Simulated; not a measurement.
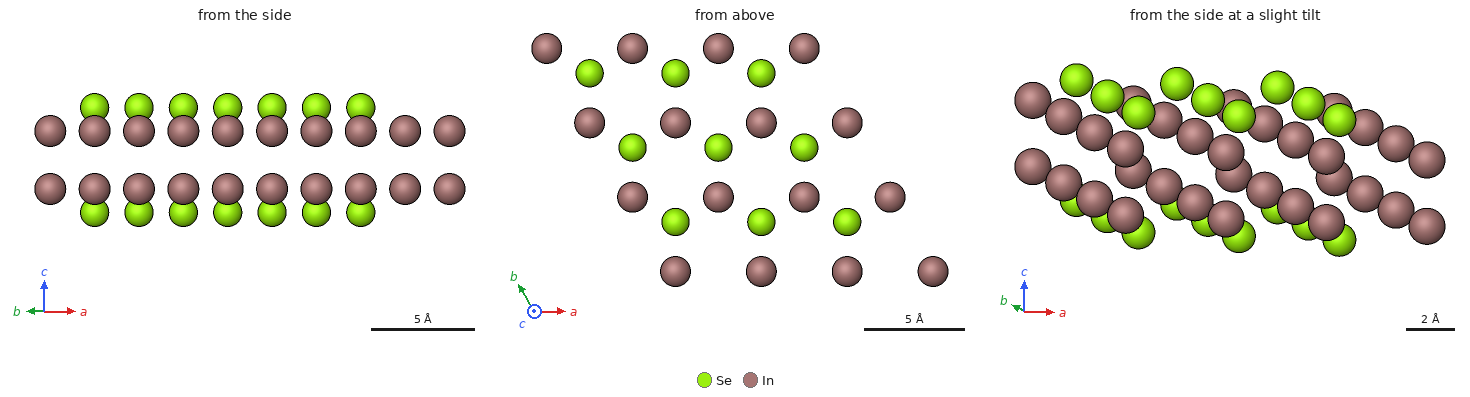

A spheres-only picture of a periodic slab, seen from the side, from above and from the side at a slight tilt. The surface normal points up in side views; the vacuum is left out. 3×3 cells are drawn in the plane, with atoms at the edges repeated.

The cell holds 2 In, 2 Se.

Are the two faces alike, and what ends them?

Answer. The top face ends in Se, the bottom face in Se. The two faces are alike.

How far does the slab extend along the normal?

Answer. About 5 Å from the lowest to the highest atom.

State the number of planes and their content from above.

Answer. Four planes: Se / In / In / Se.

The structure was taken from a structure based on an entry of the Materials Project, from which a slab or single sheet was cut. The cell was then strained or its atoms displaced on purpose. The atoms were relaxed in a fixed cell with DFT PBE+D3(BJ), scalar-relativistic, plane waves, PAW.

The PBE+D3(BJ) relaxation behind this (4 atoms in its input) needed 2.3 min of wall time on 2 threads of Arm Neoverse V1, with a peak memory of 0.9 GiB. The host was shared, and the program was a development build.
